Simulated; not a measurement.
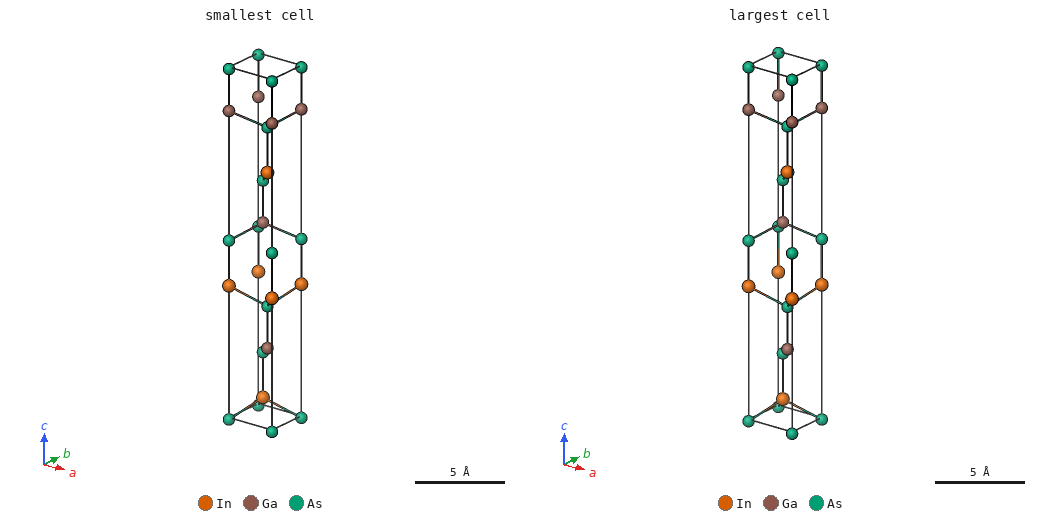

InGaAs₂, space group R3m (No. 160), relaxed (cell and atoms, zero pressure) with four choices of dispersion term on top of PBEsol; the smallest and the largest of the relaxed conventional cells are drawn to one scale (sticks follow a distance rule). The start was a structure listed in the Materials Project. It needn't be the stable form of this composition.

Alike in all runs: unnamed code; functional PBEsol; potentials built-in PAW; cutoff 420 eV; k mesh 7 × 7 × 7 on the run's cell of 4 atoms; occupations fermi-dirac, width 0.05 eV; no spin polarisation; no spin-orbit coupling. All runs are metallic.

| level | volume (Å³/atom) | a (Å) | c (Å) |
| --- | --- | --- | --- |
| D3(BJ) | ? | ? | ? |
| none | 25.43 | 4.154 | 20.416 |
| D3(BJ)-ATM | 24.73 | 4.115 | 20.239 |
| D4 | 24.89 | 4.124 | 20.281 |

Q: Fill in the row of D3(BJ).

A: Volume 24.65 Å³/atom; a 4.110 Å; c 20.219 Å. That is the smallest volume of all.

Q: Order the levels by the relaxed volume, smallest first.

A: D3(BJ) (24.65 Å³/atom), D3(BJ)-ATM (24.73 Å³/atom), D4 (24.89 Å³/atom), none (25.43 Å³/atom). Rows within a few tenths of a per cent can't be told apart.

Caveat: semilocal functionals underestimate gaps, so a compound with a small gap can come out metallic; the plane-wave basis is chosen anew once the cell has moved, so the energies of steps on either side of that aren't comparable; pairwise dispersion terms can overbind metals strongly.

Cost: 4 timed runs behind this (inputs of 4 atoms) needed 48 to 58 s of wall time each, on 2 threads of Arm Neoverse V2. Of these: PBEsol+D3(BJ) cell relaxation, 48 s; PBEsol cell relaxation, 48 s; PBEsol+D4 cell relaxation, 54 s. Launch command: `dft run input.yaml --threads 2 --pin off --max-ram 5632MiB --backend cpu --events-out ev --progress --plain --runs-dir out`. Each time covers all that its run computed. The hosts were shared, and the program was a development build.
